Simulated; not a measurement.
**AlRu: a changed input and its effect**

System: AlRu (2 atoms in the cell).
Method of run 1: DFT PBE, scalar-relativistic, plane waves, PAW, no spin polarisation.

The structure derives from a Materials Project entry. Text and figures count atoms from 1; the logs count them from 0 in places.

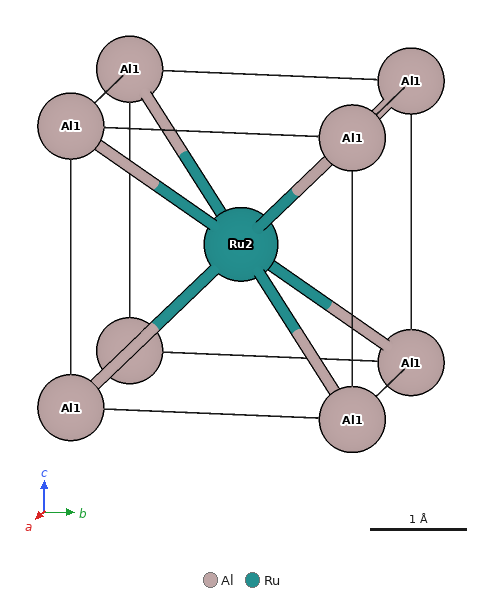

Figure 1. The structure as given in the input (ball-and-stick view of the cell of the calculation, seen slightly off an axis; atoms are numbered from 1 in the order of the input). Near neighbours in the crystal (not all of them lie inside the picture): Al has 8 Ru at 2.61 Å; Ru has 8 Al at 2.61 Å.

### Input, run 1
```yaml
crystal:
  lattice:
    - [3.013722157, 0.0, 0.0]
    - [0.0, 3.013722157, 0.0]
    - [0.0, 0.0, 3.013722157]
  atoms:
    - { symbol: Al, position: [0.0, 0.0, 0.0] }
    - { symbol: Ru, position: [0.5, 0.5, 0.5] }
basis:
  ecutwfc: 420
kpoints:
  mp_grid: { grid: [14, 14, 14] }
hamiltonian:
  xc: pbe
scf:
  occupations: { method: gaussian, width: 0.1 }
output:
  forces: true
  stress: true
  eigenvalues: true
relax:
  adjacent_minimum: "off"
  f_tol: 0.008
  max_steps: 50
  cell: { stress_tol: 0.08, p_target: -1.0 }
```

Launched with:
```bash
dft run input.yaml --threads 1 --pin off --max-ram 2560MiB --backend cpu --events-out ev --progress --plain --runs-dir out
```

Hardware: 1 thread of Arm Neoverse V2, 24 GiB of memory available, shared host.

### Output, shortened to warnings, some set-up lines, iterations and results (run 1)
```
Basis set: ecut = 420 eV, 515 PW (Γ), exchange–correlation on 48×48×48 points (8 copies of the dense FFT grid, shifted against one another)
Symmetry: 48 space group operations
k-points: 120 of 2744
Initial density: superposition of atomic densities (neutral atoms: chi_scale 0, normalization atom), corrected by the library's trained network
[...]
SCF iter   1: F=—  HF=-6417.465907 eV  |F-HF|=—  |Δ(HF+E_count)|=         —  Δρ=3.60e-3  dr2=3.50e-3  ethr=1.77e-3  ⟨swp⟩=5.0  Hψ=8807  notcnv=0
SCF iter   2: F=—  HF=-6417.465469 eV  |F-HF|=—  |Δ(HF+E_count)|=   4.38e-4  Δρ=2.15e-3  dr2=1.46e-3  ethr=1.84e-5  ⟨swp⟩=2.1  Hψ=2833  notcnv=0
SCF iter   3: F=—  HF=-6417.465217 eV  |F-HF|=—  |Δ(HF+E_count)|=   2.52e-4  Δρ=2.80e-4  dr2=1.62e-5  ethr=7.70e-6  ⟨swp⟩=2.0  Hψ=2104  notcnv=0
SCF iter   4: F=—  HF=-6417.465193 eV  |F-HF|=—  |Δ(HF+E_count)|=   2.42e-5  Δρ=8.70e-5  dr2=9.33e-7  ethr=8.51e-8  ⟨swp⟩=2.1  Hψ=2205  notcnv=0
SCF iter   5: F=-6417.465193 eV  HF=-6417.465193 eV  |F-HF|=5.73e-11  |Δ(HF+E_count)|=   9.33e-8  Δρ=1.11e-5  dr2=6.65e-9  ethr=4.91e-9  ⟨swp⟩=2.4  Hψ=2760  notcnv=0
[... 23 lines ...]
SCF iter   5: F=-6417.466370 eV  HF=-6417.466370 eV  |F-HF|=0.00e0  |Δ(HF+E_count)|=  1.82e-12  Δρ=4.30e-8  dr2=2.62e-13  ethr=1.00e-12  ⟨swp⟩=1.0  Hψ=1680  notcnv=0
SCF iter   6: F=-6417.466370 eV  HF=-6417.466370 eV  |F-HF|=0.00e0  |Δ(HF+E_count)|=  1.82e-12  Δρ=2.22e-9  dr2=5.85e-16  ethr=1.00e-12  ⟨swp⟩=1.0  Hψ=1680  notcnv=0
SCF iter   7: F=-6417.466370 eV  HF=-6417.466370 eV  |F-HF|=9.09e-13  |Δ(HF+E_count)|=  1.82e-12  Δρ=6.09e-10  dr2=6.17e-17  ethr=1.00e-12  ⟨swp⟩=2.0  Hψ=4017  notcnv=0
SCF 4 converged in 7 iterations: F = -6417.466370 eV  dr2 = 6.17e-17
relax step   4: F+E_penalty+E_count = -6417.46636975 eV  Δ(F+E_penalty+E_count) = +4.488e-5 eV  max|allowed force component| = 2.679e-30 eV/Å  Δτ_max = 0.0000 Å  P = -1.002 …
basis re-selected at this cell: Δ(F+E_penalty+E_count) = +4.488e-5 eV, ΔP = -0.000 GPa vs the last step (what re-selecting the basis moved, of the pressure what is left beyond the Pulay correction that the steps carried, after the strain that the cell walked since its last selection, with what the …
SCF converged after 7 iterations
Free energy (F): -6417.466370 eV
Harris-Foulkes:  -6417.466370 eV  (|F-HF|=9.09e-13)
Internal energy: -6417.456468 eV  (E = F + TS)
E sigma→0 (E₀):  -6417.461419 eV
Entropy (-TS):   -0.009902 eV (-4.951 meV/atom)
Fermi energy:    15.777348 eV
--- Per-component energies (eV) ---
  E_band       = -125.555318
  E_kinetic    = 542.376045
  E_local      = -1814.717889  (includes V_loc(G=0)·N_el)
  E_nonlocal   = 354.523453
  E_hartree    = 644.665016
  E_xc         = -231.882040
  E_vxc        = -270.269449  (∫ρ·V_xc dr)
  E_paw        = -3929.146828  (= ΣΔE_a)
  E_vpaw       = -226.797345  (= ΣTr[D̂ρ^β])
  E_aug_tail   = -0.000166  (compensation charges beyond the density's cutoff)
  E_ewald      = -1983.274059
  E_smearing   = -0.009902  (= −TS)
  E_closure    = -0.000000  (closes the sum)
  Σ components = -6417.466370   (vs F -6417.466370, Δ=0.00e0)
--- Forces (eV/Å), atoms counted from 1 ---
  atom   1  Al    -0.00000000     0.00000000     0.00000000
  atom   2  Ru     0.00000000     0.00000000     0.00000000
  max |Σ_I F_I| component: 5.16e-30 eV/Å
--- Stress (GPa, compression-positive) ---
       -1.002423      -0.000000      -0.000000
       -0.000000      -1.002423      -0.000000
       -0.000000      -0.000000      -1.002423
  P = ⅓ Tr σ = -1.0024 GPa (-10.024 kbar)
--- Relaxed structure (3 steps of the walk, 3 accepted, 1 SCFs on fresh bases) ---
  F+E_penalty+E_count = -6417.46636975 eV   max|allowed force component| = 2.679e-30 eV/Å   (the final SCF, on the basis selected at the relaxed cell)
  cell:  # Å, volume = 27.2443 Å³
    - [3.009021764088679, -6.419766481290786e-35, -6.419766481290786e-35]
    - [-6.419766481290786e-35, 3.009021764088679, 0.0]
    - [0.0, 0.0, 3.009021764088679]
  atoms:
    - { symbol: Al, position: [9.985212243638588e-36, -9.985212243648881e-37, 3.3284040812243663e-37] }
    - { symbol: Ru, position: [0.5, 0.5, 0.5] }
```

The input of run 2 differs as follows (lines with − go, lines with + come):
```diff
-  ecutwfc: 420
+  ecutrho_ratio: 12
-  xc: pbe
+  xc: pbesol
```

How does run 2 compare with run 1?

The total energies belong to different methods, so their difference says nothing on which is more stable or more accurate. The volume per atom goes from 13.62 to 13.24 Å³. The functional changes from PBE to PBEsol. The SCF takes 33 iterations over all geometry steps against 25.

### Output, shortened to warnings, some set-up lines, iterations and results (run 2)
```
Basis set: ecut = 420 eV, 515 PW (Γ), exchange–correlation on 72×72×72 points (8 copies of the dense FFT grid, shifted against one another)
Symmetry: 48 space group operations
k-points: 120 of 2744
Initial density: superposition of atomic densities (neutral atoms: chi_scale 0, normalization atom), corrected by the library's trained network
[...]
SCF iter   1: F=—  HF=-6342.286184 eV  |F-HF|=—  |Δ(HF+E_count)|=         —  Δρ=9.19e-3  dr2=2.58e-2  ethr=1.77e-3  ⟨swp⟩=5.0  Hψ=8893  notcnv=0
SCF iter   2: F=—  HF=-6342.282565 eV  |F-HF|=—  |Δ(HF+E_count)|=   3.62e-3  Δρ=5.14e-3  dr2=9.12e-3  ethr=1.36e-4  ⟨swp⟩=1.2  Hψ=2659  notcnv=0
SCF iter   3: F=—  HF=-6342.280607 eV  |F-HF|=—  |Δ(HF+E_count)|=   1.96e-3  Δρ=5.56e-4  dr2=8.51e-5  ethr=4.80e-5  ⟨swp⟩=2.3  Hψ=2332  notcnv=0
SCF iter   4: F=—  HF=-6342.280593 eV  |F-HF|=—  |Δ(HF+E_count)|=   1.33e-5  Δρ=1.23e-4  dr2=3.18e-6  ethr=4.48e-7  ⟨swp⟩=2.0  Hψ=2534  notcnv=0
SCF iter   5: F=-6342.280593 eV  HF=-6342.280593 eV  |F-HF|=5.63e-9  |Δ(HF+E_count)|=   1.74e-7  Δρ=1.04e-5  dr2=1.61e-8  ethr=1.68e-8  ⟨swp⟩=2.5  Hψ=2616  notcnv=0
[... 33 lines ...]
SCF iter   6: F=-6342.304837 eV  HF=-6342.304837 eV  |F-HF|=1.82e-12  |Δ(HF+E_count)|=    0.00e0  Δρ=3.02e-9  dr2=1.57e-15  ethr=1.00e-12  ⟨swp⟩=1.0  Hψ=1680  notcnv=0
SCF iter   7: F=-6342.304837 eV  HF=-6342.304837 eV  |F-HF|=9.09e-13  |Δ(HF+E_count)|=    0.00e0  Δρ=1.18e-9  dr2=5.17e-17  ethr=1.00e-12  ⟨swp⟩=1.0  Hψ=1680  notcnv=0
SCF iter   8: F=-6342.304837 eV  HF=-6342.304837 eV  |F-HF|=1.82e-12  |Δ(HF+E_count)|=  9.09e-13  Δρ=1.41e-10  dr2=4.44e-18  ethr=1.00e-12  ⟨swp⟩=2.0  Hψ=3998  notcnv=0
SCF 5 converged in 8 iterations: F = -6342.304837 eV  dr2 = 4.44e-18
relax step   5: F+E_penalty+E_count = -6342.30483703 eV  Δ(F+E_penalty+E_count) = +2.523e-4 eV  max|allowed force component| = 5.243e-30 eV/Å  Δτ_max = 0.0000 Å  P = -1.005 …
basis re-selected at this cell: Δ(F+E_penalty+E_count) = +2.523e-4 eV, ΔP = -0.003 GPa vs the last step (what re-selecting the basis moved, of the pressure what is left beyond the Pulay correction that the steps carried, after the strain that the cell walked since its last selection, with what the …
SCF converged after 8 iterations
Free energy (F): -6342.304837 eV
Harris-Foulkes:  -6342.304837 eV  (|F-HF|=1.82e-12)
Internal energy: -6342.295489 eV  (E = F + TS)
E sigma→0 (E₀):  -6342.300163 eV
Entropy (-TS):   -0.009348 eV (-4.674 meV/atom)
Fermi energy:    16.199122 eV
--- Per-component energies (eV) ---
  E_band       = -118.167260
  E_kinetic    = 543.593170
  E_local      = -1788.747894  (includes V_loc(G=0)·N_el)
  E_nonlocal   = 356.610284
  E_hartree    = 634.283406
  E_xc         = -230.919997
  E_vxc        = -270.495790  (∫ρ·V_xc dr)
  E_paw        = -3855.395386  (= ΣΔE_a)
  E_vpaw       = -227.693853  (= ΣTr[D̂ρ^β])
  E_aug_tail   = 0.000011  (compensation charges beyond the density's cutoff)
  E_ewald      = -2001.991518
  E_core_change = 0.272435  (= ΣΔE_core)
  E_smearing   = -0.009348  (= −TS)
  E_closure    = -0.000000  (closes the sum)
  Σ components = -6342.304837   (vs F -6342.304837, Δ=0.00e0)
--- Forces (eV/Å), atoms counted from 1 ---
  atom   1  Al    -0.00000000    -0.00000000     0.00000000
  atom   2  Ru    -0.00000000    -0.00000000     0.00000000
  max |Σ_I F_I| component: 1.06e-29 eV/Å
--- Stress (GPa, compression-positive) ---
       -1.005018       0.000000       0.000000
        0.000000      -1.005018       0.000000
       -0.000000       0.000000      -1.005018
  P = ⅓ Tr σ = -1.0050 GPa (-10.050 kbar)
--- Relaxed structure (4 steps of the walk, 4 accepted, 1 SCFs on fresh bases) ---
  F+E_penalty+E_count = -6342.30483703 eV   max|allowed force component| = 5.243e-30 eV/Å   (the final SCF, on the basis selected at the relaxed cell)
  cell:  # Å, volume = 26.4873 Å³
    - [2.980889155801457, -3.891983429282539e-34, 0.0]
    - [-3.891983429282539e-34, 2.980889155801457, 0.0]
    - [0.0, 0.0, 2.980889155801457]
  atoms:
    - { symbol: Al, position: [-2.662723265013397e-36, -5.32544652993719e-36, -5.325446529934768e-36] }
    - { symbol: Ru, position: [0.5, 0.5, 0.5] }
```

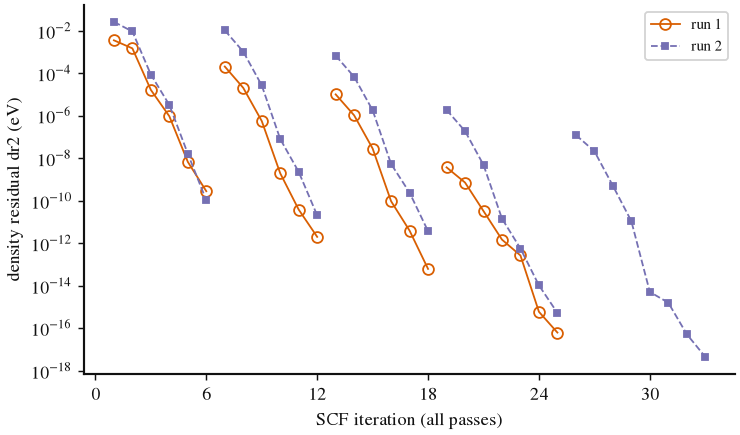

Figure 2. Convergence of the two runs: density residual dr2 against the SCF iteration. A break in a curve parts two SCF passes. Run 1 takes 25 iterations in all, and run 2 takes 33.

### The two runs side by side

| quantity | run 1 | run 2 |
| --- | --- | --- |
| outcome | converged | converged |
| free energy per atom (eV) | −3208.7332 | −3171.1524 |
| energy per atom, smearing taken to zero (eV) | −3208.7307 | −3171.1501 |
| gap on the mesh (eV) | 0.00 | 0.00 |
| pressure (GPa) | −1.00 | −1.01 |
| volume per atom (Å³) | 13.62 | 13.24 |
| largest force (eV/Å) | 0.000 | 0.000 |
| SCF iterations | 25 | 33 |
| irreducible k-points | 120 | 120 |
| wall time (shared host) | 9.2 s | 12 s |
